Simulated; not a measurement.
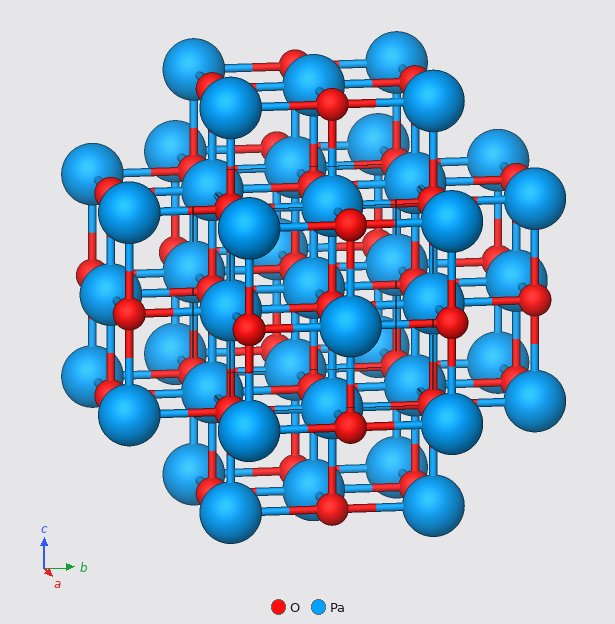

A ball-and-stick rendering, viewed slightly off an axis. The edges of the conventional unit cell are marked. Atoms of adjacent cells appear where they bond to atoms in the box.

Bonds shown: O–Pa up to 3.07 Å (cut-off distances).

The composition is PaO.

Question: Identify the structure type.

Answer: Rock salt (NaCl type).

Question: What are the neighbours of Pa?

Answer: Each Pa has six O in an octahedral arrangement.

Question: Describe the environment of the O atoms.

Answer: Each O has six Pa in an octahedral arrangement.

Question: How do the bonded atoms link up through the crystal?

Answer: The bonds build a three-dimensional framework.

Shown is a structure as deposited in the Crystallography Open Database, scaled to 94.8 % of the listed volume, as it stood before any relaxation. It went into a calculation with the program.

At this level of theory the cell isn't at rest (compressed, at 6 GPa), so its distances can differ from those at equilibrium, the more so the softer the solid.

Timing: the run behind this (2 atoms in its input) took 19 s (wall time) on one thread (processor not recorded). The program was a development build.
